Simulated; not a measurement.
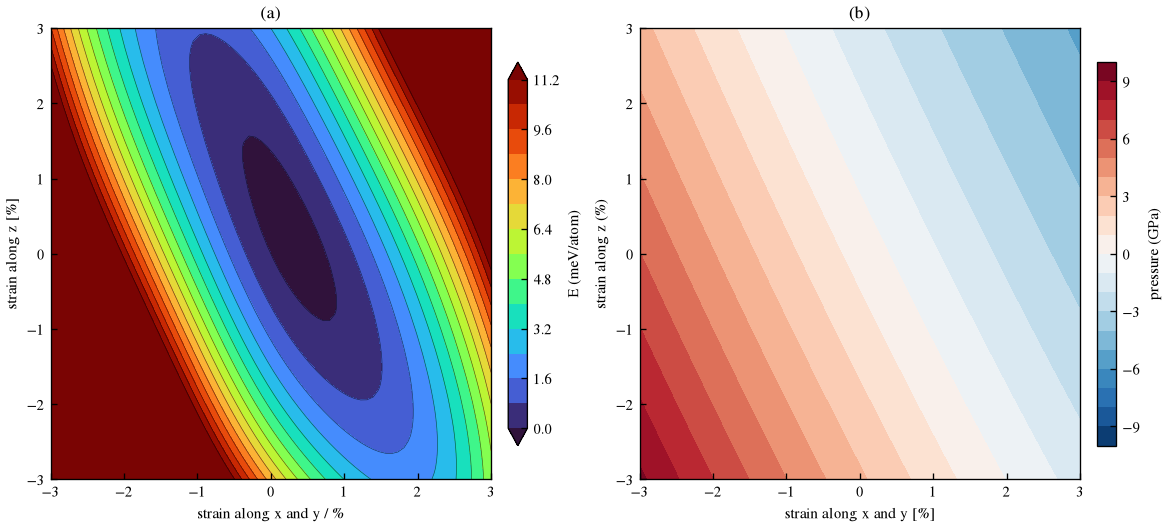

ScAl (Pm-3m, No. 221; 2 atoms in the cell). The cell is strained homogeneously, by one strain along x and y and another along z, with fractional coordinates fixed (x, y and z along the cube axes). The first coordinate is: strain along x and y; the second: strain along z. Grid: 5 × 5 points. Energies: meV/atom, counted from the lowest grid point. The reference cell is the one listed in the database, not relaxed at this level. Computed with an electronic-structure code, DFT PBE, scalar-relativistic, plane waves, PAW. Settings: cutoff 420 eV, k-mesh 14×14×14, gaussian smearing 0.15 eV, no spin polarisation.

Panel (a) is the energy and panel (b) the computed pressure on the same grid.

Drawn: filled contours, one colour for all values above the top of the scale. Between grid points the surface is interpolated.

Question: How does the pressure vary over the map, and what is it at the lowest grid point?

Answer: It runs from −5.2 GPa at strain along x and y = 3.0 %, strain along z = 3.0 % to 9.2 GPa at strain along x and y = −3.0 %, strain along z = −3.0 %. At the lowest grid point, strain along x and y = 0.0 %, strain along z = 0.0 %, it is 0.6 GPa.

| strain along z ↓, strain along x and y → | −3.0 | −1.5 | 0.0 | 1.5 | 3.0 |
| --- | --- | --- | --- | --- | --- |
| 3.0 | 3.3 | 0.7 | −1.6 | −3.5 | −5.2 |
| 1.5 | 4.6 | 1.9 | −0.5 | −2.6 | −4.4 |
| 0.0 | 6.0 | 3.1 | 0.6 | −1.6 | −3.5 |
| −1.5 | 7.6 | 4.5 | 1.8 | −0.5 | −2.5 |
| −3.0 | 9.2 | 6.0 | 3.2 | 0.7 | −1.4 |
